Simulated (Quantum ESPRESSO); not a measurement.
## Electronic-structure run, with input and output: TaRu

The run: band-structure run of TaRu (Cmmm, 2 atoms in the cell). Method and program: Kohn-Sham DFT of a periodic cell, PBEsol, GBRV 1.5 PBEsol, no spin polarisation (Quantum ESPRESSO 7.5).

The structure derives from a Materials Project entry.

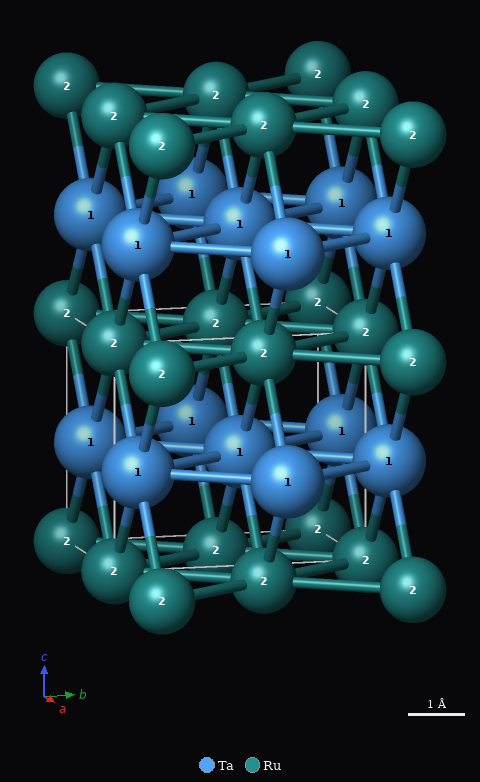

The structure as given in the input (ball-and-stick view of the cell 2 times as large as that of the calculation, set on its symmetry axes, repeated 2 × 1 × 2, seen slightly off an axis; atoms are numbered from 1 in the order of the input). An atom can appear more than once, as a periodic image. Near neighbours in the periodic cell (some may lie outside the picture): Ta has 4 Ru at 2.66 Å and 4 Ta at 2.87 Å; Ru has 4 Ru at 2.87 Å and 4 Ta at 2.66 Å.

### Key numbers

```csv
quantity,value
outcome,converged
space group (tolerance 0.01 Å),Cmmm (65)
electrons treated,29
free energy,−4571.7210 eV
Fermi energy,20.478 eV
gap on the k-point mesh,none (metallic)
pressure,−9.01 GPa
largest force (length of the vector),under 0.001 eV/Å
hardware,"2 threads of Arm Neoverse V2, 24 GiB of memory available, shared host"
wall time,36 s (CPU time 72 s)
peak memory,0.38 GiB
```

Notes on the run: negative rho. Spin–orbit coupling is left out, which matters for Ta. The cell is under a tension of 9.0 GPa at this level, so it is not at its volume of zero pressure.

### Input
```
&CONTROL
  calculation = 'scf'
  prefix = 'pwscf'
  outdir = './tmp'
  pseudo_dir = './pseudo'
  tprnfor = .true.
  tstress = .true.
  disk_io = 'low'
/
&SYSTEM
  ibrav = 0
  celldm(1) = 8
  nat = 2
  ntyp = 2
  ecutwfc = 56
  ecutrho = 448
  nbnd = 22
  occupations = 'smearing'
  smearing = 'fd'
  degauss = 0.00367493
/
&ELECTRONS
  conv_thr = 4d-10
  electron_maxstep = 120
  mixing_beta = 0.5
/
ATOMIC_SPECIES
Ta   180.9479 ta_pbesol_v1.uspp.F.UPF
Ru   101.0700 ru_pbesol_v1.2.uspp.F.UPF
CELL_PARAMETERS alat
  0.3907296945898  -0.5531259074829   0.0000000000000
  0.3907296945898   0.5531259074829   0.0000000000000
  0.0000000000000   0.0000000000000   0.9832299356054
ATOMIC_POSITIONS crystal
Ta     0.5000000000    0.5000000000    0.5000000000
Ru     0.0000000000    0.0000000000    0.0000000000
K_POINTS automatic
10 10 7 0 0 0
```

### File bands.in
```
&CONTROL
  calculation = 'bands'
  prefix = 'pwscf'
  outdir = './tmp'
  pseudo_dir = './pseudo'
  disk_io = 'low'
  verbosity = 'high'
/
&SYSTEM
  ibrav = 0
  celldm(1) = 8
  nat = 2
  ntyp = 2
  ecutwfc = 56
  ecutrho = 448
  nbnd = 22
  occupations = 'smearing'
  smearing = 'fd'
  degauss = 0.00367493
/
&ELECTRONS
  conv_thr = 1d-08
  electron_maxstep = 120
  mixing_beta = 0.5
  diago_full_acc = .true.
  startingwfc = 'random'
/
ATOMIC_SPECIES
Ta   180.9479 ta_pbesol_v1.uspp.F.UPF
Ru   101.0700 ru_pbesol_v1.2.uspp.F.UPF
CELL_PARAMETERS alat
  0.3907296945898  -0.5531259074829   0.0000000000000
  0.3907296945898   0.5531259074829   0.0000000000000
  0.0000000000000   0.0000000000000   0.9832299356054
ATOMIC_POSITIONS crystal
Ta     0.5000000000    0.5000000000    0.5000000000
Ru     0.0000000000    0.0000000000    0.0000000000
K_POINTS crystal
60
 0.0000000000  0.0000000000  0.0000000000 1
 0.0535358903  0.0535358903  0.0000000000 1
 0.1070717806  0.1070717806  0.0000000000 1
 0.1606076709  0.1606076709  0.0000000000 1
 0.2141435612  0.2141435612  0.0000000000 1
 0.2676794514  0.2676794514  0.0000000000 1
 0.3212153417  0.3212153417  0.0000000000 1
 0.3747512320  0.3747512320  0.0000000000 1
 0.2498341547  0.4165008213  0.0000000000 1
 0.1249170773  0.4582504107  0.0000000000 1
 0.0000000000  0.5000000000  0.0000000000 1
 0.0000000000  0.5000000000  0.1666666667 1
 0.0000000000  0.5000000000  0.3333333333 1
 0.0000000000  0.5000000000  0.5000000000 1
 0.0936878080  0.4686878080  0.5000000000 1
 0.1873756160  0.4373756160  0.5000000000 1
 0.2810634240  0.4060634240  0.5000000000 1
 0.3747512320  0.3747512320  0.5000000000 1
 0.3212153417  0.3212153417  0.5000000000 1
 0.2676794514  0.2676794514  0.5000000000 1
 0.2141435612  0.2141435612  0.5000000000 1
 0.1606076709  0.1606076709  0.5000000000 1
 0.1070717806  0.1070717806  0.5000000000 1
 0.0535358903  0.0535358903  0.5000000000 1
 0.0000000000  0.0000000000  0.5000000000 1
 0.0000000000  0.0000000000  0.3750000000 1
 0.0000000000  0.0000000000  0.2500000000 1
 0.0000000000  0.0000000000  0.1250000000 1
 0.0000000000  0.0000000000  0.0000000000 1
-0.0714285714  0.0714285714  0.0000000000 1
-0.1428571429  0.1428571429  0.0000000000 1
-0.2142857143  0.2142857143  0.0000000000 1
-0.2857142857  0.2857142857  0.0000000000 1
-0.3571428571  0.3571428571  0.0000000000 1
-0.4285714286  0.4285714286  0.0000000000 1
-0.5000000000  0.5000000000  0.0000000000 1
-0.4373756160  0.5626243840  0.0000000000 1
-0.3747512320  0.6252487680  0.0000000000 1
-0.3747512320  0.6252487680  0.1250000000 1
-0.3747512320  0.6252487680  0.2500000000 1
-0.3747512320  0.6252487680  0.3750000000 1
-0.3747512320  0.6252487680  0.5000000000 1
-0.4165008213  0.5834991787  0.5000000000 1
-0.4582504107  0.5417495893  0.5000000000 1
-0.5000000000  0.5000000000  0.5000000000 1
-0.5000000000  0.5000000000  0.4000000000 1
-0.5000000000  0.5000000000  0.3000000000 1
-0.5000000000  0.5000000000  0.2000000000 1
-0.5000000000  0.5000000000  0.1000000000 1
-0.5000000000  0.5000000000  0.0000000000 1
 0.0000000000  0.0000000000  0.5000000000 1
-0.0555555556  0.0555555556  0.5000000000 1
-0.1111111111  0.1111111111  0.5000000000 1
-0.1666666667  0.1666666667  0.5000000000 1
-0.2222222222  0.2222222222  0.5000000000 1
-0.2777777778  0.2777777778  0.5000000000 1
-0.3333333333  0.3333333333  0.5000000000 1
-0.3888888889  0.3888888889  0.5000000000 1
-0.4444444444  0.4444444444  0.5000000000 1
-0.5000000000  0.5000000000  0.5000000000 1
```

Command:
```bash
OMP_NUM_THREADS=1 mpirun -n 2 pw.x -nk 2 -in pw.in > pw.out
OMP_NUM_THREADS=1 mpirun -n 2 pw.x -nk 2 -in bands.in > bands.out
```

### Log
```
This program is part of the open-source Quantum ESPRESSO suite
     for quantum simulation of materials; please cite
         "P. Giannozzi et al., J. Phys.:Condens. Matter 21 395502 (2009);
         "P. Giannozzi et al., J. Phys.:Condens. Matter 29 465901 (2017);
         "P. Giannozzi et al., J. Chem. Phys. 152 154105 (2020);
          URL
     in publications or presentations arising from this work. More details at

     Message from routine setup:
     using ibrav=0 with symmetry is DISCOURAGED, use correct ibrav instead

     K-points division:     npool     =       2
     Subspace diagonalization in iterative solution of the eigenvalue problem:
     a serial algorithm will be used

     G-vector sticks info
     --------------------
     sticks:   dense  smooth     PW     G-vecs:    dense   smooth      PW
     Sum         981     487    165                34769    12295    2305

     Using Slab Decomposition

     bravais-lattice index     =            0
     lattice parameter (alat)  =       8.0000  a.u.
     unit-cell volume          =     217.5983 (a.u.)^3
     number of atoms/cell      =            2
     number of atomic types    =            2
     number of electrons       =        29.00
     number of Kohn-Sham states=           22
     kinetic-energy cutoff     =      56.0000  Ry
     charge density cutoff     =     448.0000  Ry
     scf convergence threshold =      4.0E-10
     mixing beta               =       0.5000
     number of iterations used =            8  plain     mixing
     Exchange-correlation= SLA  PW   PSX  PSC
                           (   1   4  10   8   0   0   0)

     celldm(1)=   8.000000  celldm(2)=   0.000000  celldm(3)=   0.000000
     celldm(4)=   0.000000  celldm(5)=   0.000000  celldm(6)=   0.000000

     crystal axes: (cart. coord. in units of alat)
               a(1) = (   0.390730  -0.553126   0.000000 )
               a(2) = (   0.390730   0.553126   0.000000 )
               a(3) = (   0.000000   0.000000   0.983230 )

     reciprocal axes: (cart. coord. in units 2 pi/alat)
               b(1) = (  1.279657 -0.903953  0.000000 )
               b(2) = (  1.279657  0.903953 -0.000000 )
               b(3) = ( -0.000000  0.000000  1.017056 )

     PseudoPot. # 1 for Ta read from file:
     ta_pbesol_v1.uspp.F.UPF
     Pseudo is Ultrasoft + core correction, Zval = 13.0
     Generated by new atomic code, or converted to UPF format
     Using radial grid of  921 points,  7 beta functions with:
                l(1) =   0
                l(2) =   0
                l(3) =   1
                l(4) =   1
                l(5) =   2
                l(6) =   2
                l(7) =   3
     Q(r) pseudized with  6 coefficients,  rinner =    1.300   1.300   1.300
                                                       1.300   1.300   1.300
                                                       1.300

     PseudoPot. # 2 for Ru read from file:
     ru_pbesol_v1.2.uspp.F.UPF
     Pseudo is Ultrasoft + core correction, Zval = 16.0
     Generated by new atomic code, or converted to UPF format
     Using radial grid of  967 points,  6 beta functions with:
                l(1) =   0
                l(2) =   0
                l(3) =   1
                l(4) =   1
                l(5) =   2
                l(6) =   2
     Q(r) pseudized with  8 coefficients,  rinner =    1.300   1.300   1.300
                                                       1.300   1.300

     atomic species   valence    mass     pseudopotential
     Ta               13.00   180.94790     Ta( 1.00)
     Ru               16.00   101.07000     Ru( 1.00)

      8 Sym. Ops., with inversion, found

   Cartesian axes

     site n.     atom                  positions (alat units)
         1        Ta     tau(   1) = (   0.3907297   0.0000000   0.4916150  )
         2        Ru     tau(   2) = (   0.0000000   0.0000000   0.0000000  )

     number of k points=   124  Fermi-Dirac smearing, width (Ry)=  0.0037

     Number of k-points >= 100: set verbosity='high' to print them.

     Dense  grid:    34769 G-vectors     FFT dimensions: (  40,  40,  54)

     Smooth grid:    12295 G-vectors     FFT dimensions: (  25,  25,  40)

     Initial potential from superposition of free atoms

     starting charge      27.9990, renormalised to      29.0000

     negative rho (up, down):  1.700E-01 0.000E+00
     Starting wfcs are   26 randomized atomic wfcs

     Self-consistent Calculation

     iteration #  1     ecut=    56.00 Ry     beta= 0.50
     Davidson diagonalization with overlap
     ethr =  1.00E-02,  avg # of iterations =  3.3

     negative rho (up, down):  1.698E-01 0.000E+00

     total energy              =    -335.81667113 Ry
     estimated scf accuracy    <       0.77265668 Ry

     iteration #  2     ecut=    56.00 Ry     beta= 0.50
     Davidson diagonalization with overlap
     ethr =  2.66E-03,  avg # of iterations =  2.0

     negative rho (up, down):  1.693E-01 0.000E+00

     total energy              =    -335.67848874 Ry
     estimated scf accuracy    <       1.74399758 Ry

     iteration #  3     ecut=    56.00 Ry     beta= 0.50
     Davidson diagonalization with overlap
     ethr =  2.66E-03,  avg # of iterations =  1.9

     negative rho (up, down):  1.706E-01 0.000E+00

     total energy              =    -335.95177493 Ry
     estimated scf accuracy    <       0.65911159 Ry

     iteration #  4     ecut=    56.00 Ry     beta= 0.50
     Davidson diagonalization with overlap
     ethr =  2.27E-03,  avg # of iterations =  1.0

     negative rho (up, down):  1.712E-01 0.000E+00

     total energy              =    -336.01479035 Ry
     estimated scf accuracy    <       0.00307812 Ry

     iteration #  5     ecut=    56.00 Ry     beta= 0.50
     Davidson diagonalization with overlap
     ethr =  1.06E-05,  avg # of iterations =  4.0

     negative rho (up, down):  1.714E-01 0.000E+00

     total energy              =    -336.01528091 Ry
     estimated scf accuracy    <       0.00014915 Ry

     iteration #  6     ecut=    56.00 Ry     beta= 0.50
     Davidson diagonalization with overlap
     ethr =  5.14E-07,  avg # of iterations =  2.0

     negative rho (up, down):  1.715E-01 0.000E+00

     total energy              =    -336.01529504 Ry
     estimated scf accuracy    <       0.00001280 Ry

     iteration #  7     ecut=    56.00 Ry     beta= 0.50
     Davidson diagonalization with overlap
     ethr =  4.41E-08,  avg # of iterations =  2.0

     negative rho (up, down):  1.715E-01 0.000E+00

     total energy              =    -336.01529670 Ry
     estimated scf accuracy    <       0.00000024 Ry

     iteration #  8     ecut=    56.00 Ry     beta= 0.50
     Davidson diagonalization with overlap
     ethr =  8.19E-10,  avg # of iterations =  4.0

     negative rho (up, down):  1.715E-01 0.000E+00

     total energy              =    -336.01529681 Ry
     estimated scf accuracy    <       0.00000016 Ry

     iteration #  9     ecut=    56.00 Ry     beta= 0.50
     Davidson diagonalization with overlap
     ethr =  5.37E-10,  avg # of iterations =  1.0

     negative rho (up, down):  1.714E-01 0.000E+00

     total energy              =    -336.01529682 Ry
     estimated scf accuracy    <          5.3E-09 Ry

     iteration # 10     ecut=    56.00 Ry     beta= 0.50
     Davidson diagonalization with overlap
     ethr =  1.82E-11,  avg # of iterations =  2.0

     negative rho (up, down):  1.714E-01 0.000E+00

     End of self-consistent calculation

     Number of k-points >= 100: set verbosity='high' to print the bands.

     the Fermi energy is    20.4780 ev

!    total energy              =    -336.01529682 Ry
     estimated scf accuracy    <          2.2E-10 Ry
     smearing contrib. (-TS)   =      -0.00145065 Ry
     internal energy E=F+TS    =    -336.01384617 Ry

     The total energy is F=E-TS. E is the sum of the following terms:
     one-electron contribution =     -60.01726744 Ry
     hartree contribution      =      47.16970262 Ry
     xc contribution           =     -67.76043186 Ry
     ewald contribution        =    -255.40584950 Ry

     convergence has been achieved in  10 iterations

     negative rho (up, down):  1.714E-01 0.000E+00

     Forces acting on atoms (cartesian axes, Ry/au):

     atom    1 type  1   force =     0.00000000    0.00000000    0.00000000
     atom    2 type  2   force =     0.00000000    0.00000000    0.00000000

     Total force =     0.000000     Total SCF correction =     0.000000

     Computing stress (Cartesian axis) and pressure

     negative rho (up, down):  1.714E-01 0.000E+00
          total   stress  (Ry/bohr**3)                   (kbar)     P=      -90.12
  -0.00054501  -0.00000000   0.00000000          -80.17       -0.00        0.00
   0.00000000  -0.00070527   0.00000000            0.00     -103.75        0.00
   0.00000000   0.00000000  -0.00058758            0.00        0.00      -86.44

=------------------------------------------------------------------------------=
   JOB DONE.
=------------------------------------------------------------------------------=
```

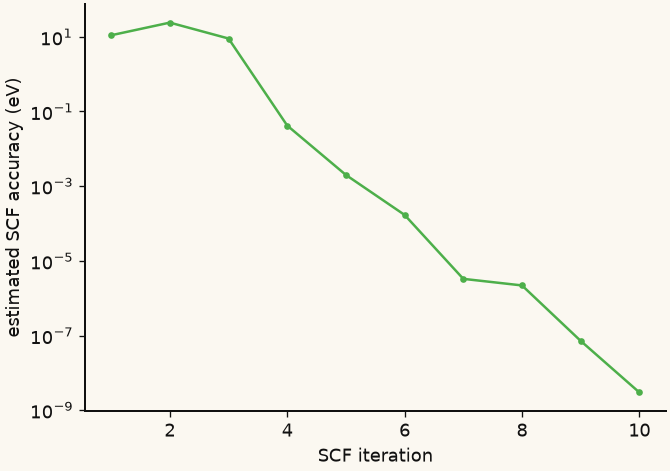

Convergence of the self-consistent field: estimated SCF accuracy against the iteration. The field takes 10 iterations in all.
